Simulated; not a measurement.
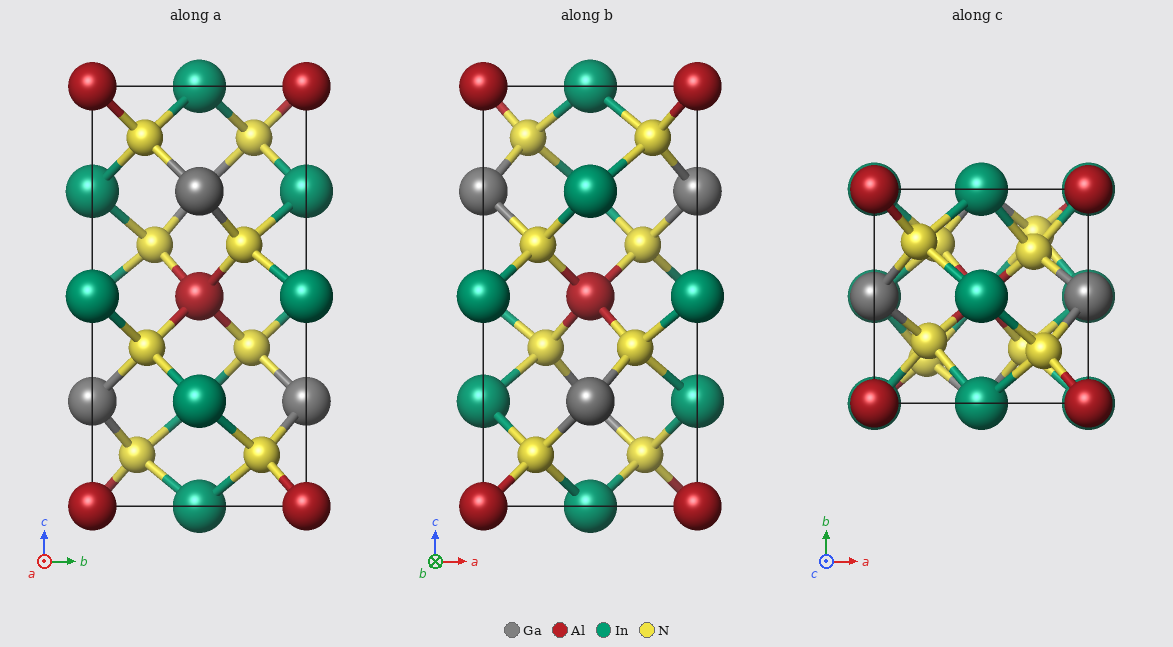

An orthographic ball-and-stick view of the structure, along the a axis, along the b axis and along the c axis. Atoms at the boundary of the conventional unit cell (the box) are drawn once for each face, edge or corner they touch.

Edges and angles: a = 4.73 Å, b = 4.73 Å, c = 9.28 Å, α = 90.00°, β = 90.00°, γ = 90.00°.

Bonding distances used: Al–N up to 2.39 Å, Ga–N up to 2.47 Å, In–N up to 2.72 Å (cut-off distances).

The composition is AlIn2GaN4.

Q: Give the crystal system and centring.

A: Body-centred tetragonal.

Q: Determine the space group.

A: I-4 (No. 82), with Ga on 2d, Al on 2a, In on 2c, In on 2b and N on 8g.

Q: How many neighbours does N have, and of what kind?

A: Each N has two In, one Ga and one Al in a distorted tetrahedral arrangement (about 2.2 Å to In, 2.0 Å to Ga, 1.9 Å to Al).

Q: Describe the bonded network.

A: The bonds build a three-dimensional framework.

Starting structure: a structure listed in the Materials Project, with elements exchanged, so it need not be a known form of the compound. The final geometry of a relaxation with DFT PBEsol, scalar-relativistic, plane waves, PAW is shown.

Run time: the PBEsol cell relaxation behind this (16 atoms in its input) took 3.9 min of wall time on 2 threads of Intel Xeon 6975P-C (Granite Rapids), with a peak memory of 1.5 GiB. Launch command: `dft run input.yaml --threads 2 --pin off --max-ram 5120MiB --backend cpu --events-out ev --progress --plain --runs-dir out`. The host was shared, and the program was a development build.
